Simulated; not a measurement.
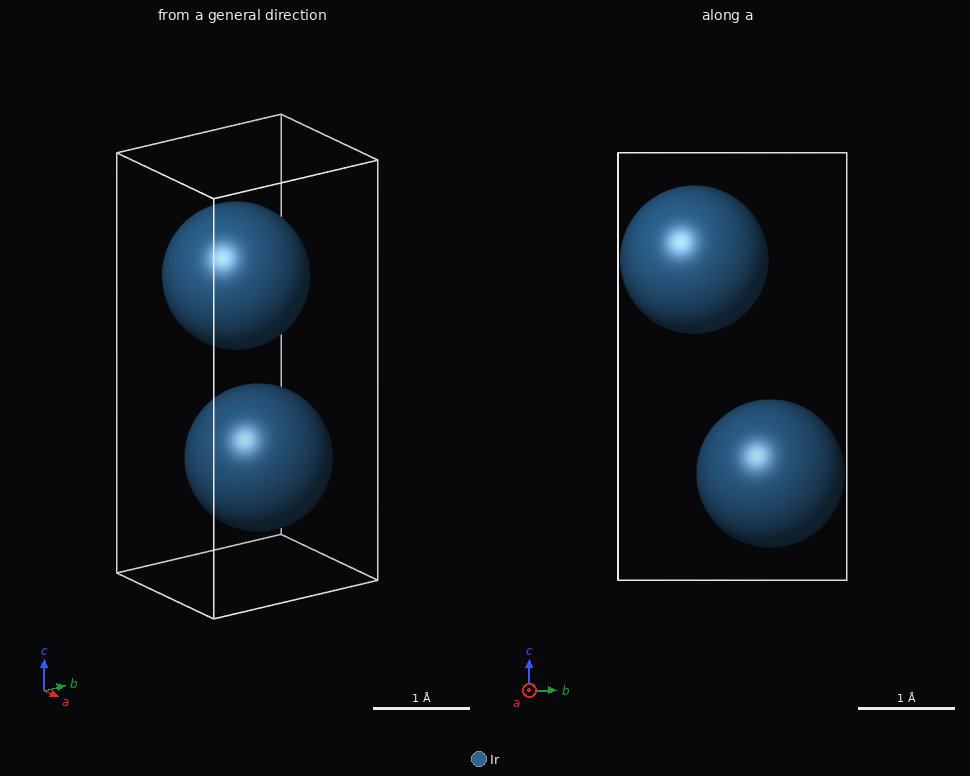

Structure drawing (spheres-only), viewed from a general direction and along the a axis. Thin lines show the conventional unit cell, with boundary atoms drawn in all their periodic places.

Question: How many atoms does the cell contain?

Answer: 2 (iridium), counting shared atoms by their share.

Question: Give the crystal system and centring.

Answer: Primitive hexagonal.

Question: Identify the space group.

Answer: P6_3/mmc (No. 194), with Ir on 2c.

Question: To which structure type does it belong?

Answer: Hexagonal close-packed (Mg type).

Source of the structure: a structure listed in the Materials Project. The geometry was optimised with DFT PBE, scalar-relativistic, plane waves, PAW.

Cost: the PBE cell relaxation behind this (2 atoms in its input) took 61 s of wall time on one thread of AMD EPYC 7R43 (Zen 3), with a peak memory of 0.46 GiB. The host was shared, and the program was a development build.
